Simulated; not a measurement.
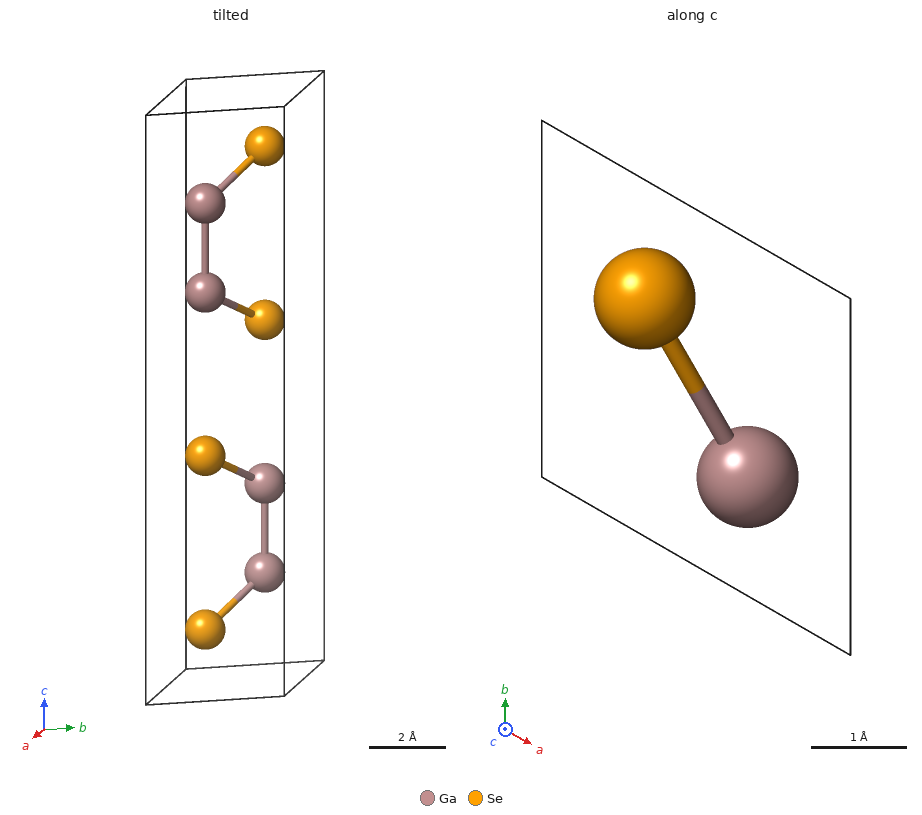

The image is a ball-and-stick drawing of a crystal, viewed slightly off an axis and along the c axis. The conventional unit cell is drawn as a box.

GaSe, space group P6_3/mmc (No. 194), a = 3.754 Å, b = 3.754 Å, c = 16.114 Å, α = 90.00°, β = 90.00°, γ = 120.00°. The cell started as a structure as deposited in the Crystallography Open Database. Earlier steps of the study may have refined or changed the cell and positions. The program was used for an electronic-structure calculation on it.

This one geometry was computed with an electronic-structure code (DFT, plane waves, PAW) at five levels of theory: PBE, PBE0, r2SCAN, PBE with spin-orbit coupling and HSE06.

Question: Which level gives the highest pressure at this volume, and what does that say about its equilibrium volume?

Answer: Highest: PBE (3.0 GPa) and PBE with spin-orbit coupling (3.0 GPa), which points to the largest equilibrium volume. Lowest, with the smallest volume: PBE0 (1.1 GPa), r2SCAN (0.8 GPa) and HSE06 (1.3 GPa). Levels within 0.5 GPa of each other can't be told apart.

Question: How does the band gap change with the level of theory?

Answer: PBE with spin-orbit coupling: a gap of 0.97 eV, direct; PBE: a gap of 0.99 eV, direct; r2SCAN: a gap of 1.50 eV, direct; HSE06: a gap of 1.88 eV, direct; PBE0: a gap of 2.50 eV, direct.

Question: Collect the results in a table.

Answer:
| level | cutoff (eV) | k-mesh of the run's cell | gap (eV) | pressure (GPa) |
| --- | --- | --- | --- | --- |
| PBE | 420 | 12×12×2 | 0.99 | 3.0 |
| PBE0 | 420 | 6×6×2 | 2.50 | 1.1 |
| r2SCAN | 500 | 12×12×2 | 1.50 | 0.8 |
| PBE with spin-orbit coupling | 420 | 12×12×2 | 0.97 | 3.0 |
| HSE06 | 420 | 6×6×2 | 1.88 | 1.3 |

Gaps are taken on the k-mesh, the band path or extra points of each run.

Time and hardware: 5 timed runs behind this (inputs of 8 atoms) needed 17 s to 1.8 min of wall time each (median 21 s), on 2 threads of AMD EPYC 7R13 (Zen 3), plus one NVIDIA H100 GPU for 3 of the runs. For example: PBE band structure, 18 s on 2 threads; r2SCAN single point, 21 s on 2 threads; PBE0 single point, 78 s on one NVIDIA H100 GPU, with 2 threads; HSE06 single point, 1.8 min on one NVIDIA H100 GPU, with 2 threads. The times give a sense of scale, and aren't a controlled comparison. The hosts were shared, so the times are rough. The program was a development build.
